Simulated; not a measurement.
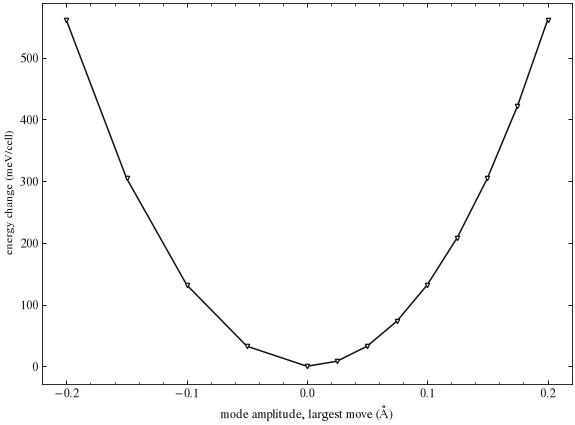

The picture above shows the energy change against mode amplitude for TiC, space group Fm-3m (No. 225).

The given structure:
```
CELL_PARAMETERS angstrom
0.00000 -2.14669 -2.14669
0.00000 2.14669 -2.14669
4.29337 0.00000 0.00000
ATOMIC_POSITIONS crystal
Ti 0.50000 0.50000 0.50000
Ti 0.00000 0.00000 0.00000
C 0.50000 0.50000 0.00000
C 0.00000 0.00000 0.50000
```

Displacement pattern for amplitude 1 (x, y, z for each atom, in the order of the cell):
| atom | x | y | z |
| --- | --- | --- | --- |
| Ti1 | 0.00 | −0.06 | 0.00 |
| Ti2 | 0.00 | 0.06 | 0.00 |
| C3 | 0.00 | −1.00 | 0.00 |
| C4 | 0.00 | 1.00 | 0.00 |

Calculation: a normal mode of the cell frozen into a crystal at growing amplitude, by plane-wave density functional theory with PAW datasets, free energies less that of the undisturbed cell, pressure positive in compression; scalar-relativistic. Level: PBEsol, no spin polarisation.

```csv
setting,value
wave cutoff,420 eV
k mesh,20×20×14
occupations,Gaussian
smearing width,0.15 eV
k shift,"(0, 0, 0) (mesh steps)"
start,relaxed
```

The points at mode amplitude −0.15, −0.05, 0.1 and 0.2 follow from computed ones by symmetry.

From this curve and the settings, what does the calculation give for the force along the mode and pressure at the same points?

The force along the mode falls from 6.0 eV/Å at mode amplitude −0.200 Å to −6.0 eV/Å at 0.200 Å, and changes sign near 0.000 Å. The pressure goes from 5.874 GPa at mode amplitude −0.200 Å to 5.874 GPa at 0.200 Å, not monotonically, with a low of −0.021 GPa at 0.000 Å.

| mode amplitude, largest move (Å) | force along the mode (eV/Å) | pressure (GPa) |
| --- | --- | --- |
| −0.200 | 6.0 | 5.874 |
| −0.150 | 4.3 | 3.248 |
| −0.100 | 2.7 | 1.418 |
| −0.050 | 1.3 | 0.337 |
| 0.000 | 0.0 | −0.021 |
| 0.025 | −0.7 | 0.068 |
| 0.050 | −1.3 | 0.337 |
| 0.075 | −2.0 | 0.786 |
| 0.100 | −2.7 | 1.418 |
| 0.125 | −3.4 | 2.238 |
| 0.150 | −4.3 | 3.248 |
| 0.175 | −5.1 | 4.456 |
| 0.200 | −6.0 | 5.874 |

Time and hardware: 9 of the runs behind this (PBEsol single point; inputs of 4 atoms) took 13 to 24 s of wall time each (median 18 s), on 2 threads of Arm Neoverse V2. Launch command: `dft run input.yaml --threads 2 --pin off --max-ram 5120MiB --backend cpu --events-out ev --progress --plain --runs-dir out`. The hosts were shared with other jobs. The program was a development build.
